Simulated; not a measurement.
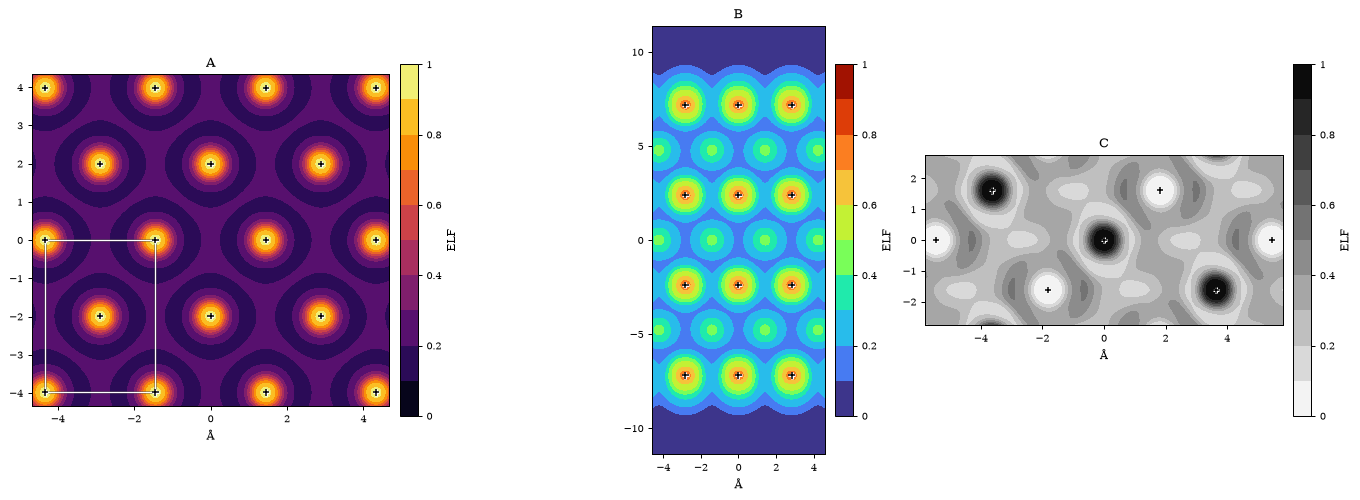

The electron localisation function of 3 systems, each on a plane through atoms (crosses mark nuclei in the plane).

All numbers below come from DFT PBEsol, scalar-relativistic, plane waves, PAW.

System 1: Au (slab), the (010) plane of the calculation cell, a cut from vacuum to vacuum. Computed without spin polarisation.

System 2: CoGe, the (110) plane of the conventional cell. Space group R-3m; started from the CuPt (L1_1) prototype, which need not be the ambient phase; spin-polarised.

```xyz
6
Lattice="1.9737 -1.9737 0.0000 0.0000 1.9737 -1.9737 6.2992 6.2992 6.2992" Properties=species:S:1:pos:R:3 pbc="T T T"
Co    0.0000    0.0000    0.0000
Co    3.4155    1.4418    1.4418
Co    4.8574    4.8574    2.8837
Ge    1.7078    1.7078   -0.2659
Ge    3.1496    3.1496    3.1496
Ge    6.5651    4.5914    4.5914
```

System 3: Cu, the (011) plane of the conventional cell. Space group I4/mmm; a structure from a database of computed crystals, not necessarily the ambient phase; computed without spin polarisation.

**Which map belongs to which system?**

Panel A is system 3, Cu: the plane holds Cu. Cu–Cu (2.46 Å): the ELF is about 0.20 at the midpoint (no localised pair shows between them). Panel B is system 1, Au: the plane holds Au. Au–Au (2.82 Å): the ELF is about 0.25 at the midpoint (no localised pair shows between them). Panel C is system 2, CoGe: the plane holds Co and Ge. Co–Ge (2.43 Å): the ELF is about 0.40 at the midpoint.

Wall-clock times: PBEsol single point (2 runs), 14 to 34 s each; PBEsol relaxation (7 atoms), 3.4 min. They ran on one thread of Arm Neoverse V1 or Intel Xeon 6975P-C (Granite Rapids). Launch command: `dft run input.yaml --threads 1 --pin off --max-ram 2560MiB --backend cpu --events-out ev --progress --plain --runs-dir out`. Each time covers all that its run computed. The hosts were shared, so the times are rough. The program was a development build.
